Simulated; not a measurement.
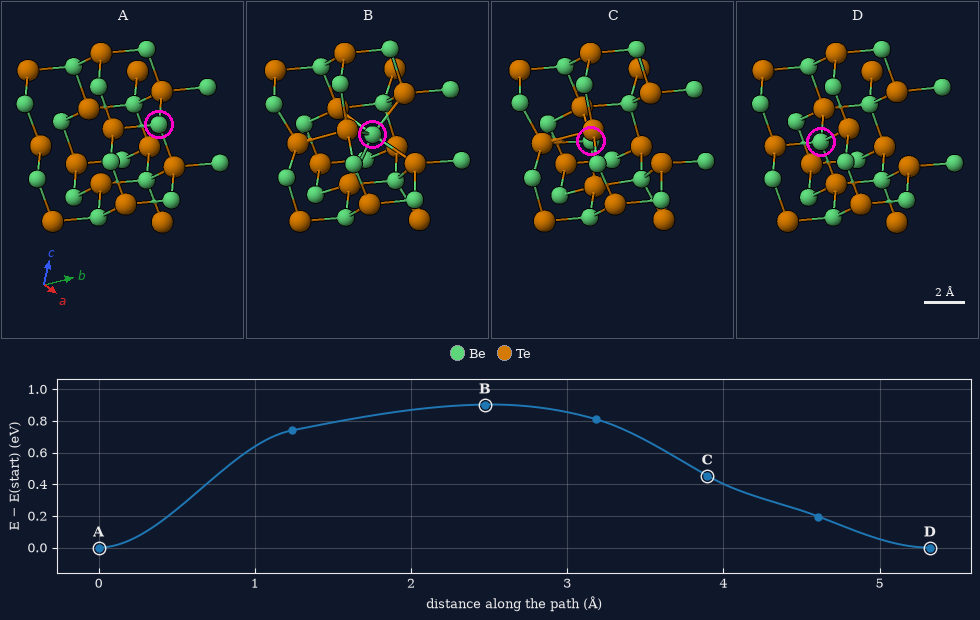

NEB run on a defect cell of composition Be$_{7}$Te$_{8}$ with a Be vacancy (15 atoms in the cell). Images are numbered from 0 (start) to 6 (end). Frames A to D are images 0, 2, 4, 6. A ball-and-stick model of the atoms within 5.6 Å of the middle of the path, seen slightly off an axis. The moving atom is ringed, with any periodic copies. Bonds to atoms that aren't drawn are left out.

These are results of an electronic-structure code, DFT, PAW plane waves, PBE, not measurements. Settings: plane-wave cutoff 420 eV; k-point mesh 2 × 2 × 2; cold smearing 0.0951 eV; 5 movable images; climbing image; force threshold 0.1 eV/Å; iteration limit 40.

**Describe the mechanism and the energy profile.**

It is a vacancy jump: a nearby atom moves into the empty site and leaves its own site empty. A Be atom travels furthest, 3.94 Å from end to end, along −b, on a path that bends up to 0.75 Å away from the straight line. At the highest image its nearest neighbour (Te) is 2.46 Å away, against 2.41 Å at the start, and the surrounding atoms stand up to 0.65 Å off the mean of their end positions. The two ends have the same energy, and the highest point, image 2, lies 0.90 eV above the start. The band converged in 18 iterations. The largest component of the band force went from 52 to 0.088 eV/Å. The climbing image converged on the top of the path. Its curvatures weren't checked. The force threshold of 0.1 eV/Å is loose, so the barrier is approximate.

Limits of the set-up: the periodic images lie only 7.9 Å apart, so the values are limited by the cell's size.

The run took 7.8 min on 4 threads of Arm Neoverse V1, with other jobs on the host, peak memory 1.9 GiB.
